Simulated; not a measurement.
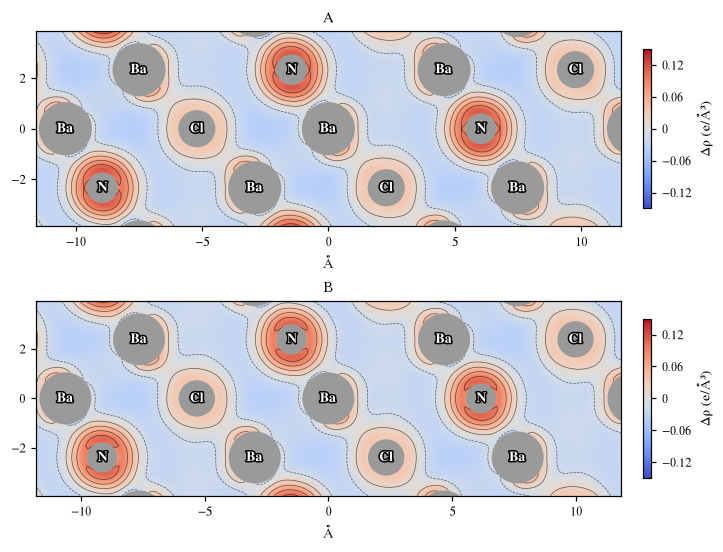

Ba2NCl: deformation density on the (110) plane of the conventional cell at two volumes, with the same fractional coordinates and one colour scale. Grey discs cover the cores. Panel A has 94 % of the volume of panel B.

Space group R-3m. The cell comes from a database of computed structures, not from a measurement.

The calculation used DFT PBE, scalar-relativistic, plane waves, PAW.

Q: How do bonds, bonding charge and pressure respond to this change of volume?

A: From B to A, Ba–N goes from 2.81 to 2.75 Å, and Δρ at its midpoint stays at +0.03 e/Å³.
- From B to A, Ba–Cl goes from 3.34 to 3.27 Å, and Δρ at its midpoint from +0.003 to +0.005 e/Å³.
- The pressure is −0.2 GPa in B and 2.8 GPa in A.
- Bader charges in B: Ba +1.32, N −1.79 and Cl −0.84 e; in A: Ba +1.31, N −1.78 and Cl −0.83 e.
- The rearranged charge is 0.29 e an atom in B and 0.29 e in A.

Run times: 81 s (base cell) and 73 s (scaled cell), on 1 thread of Arm Neoverse N1, with other jobs on the host.
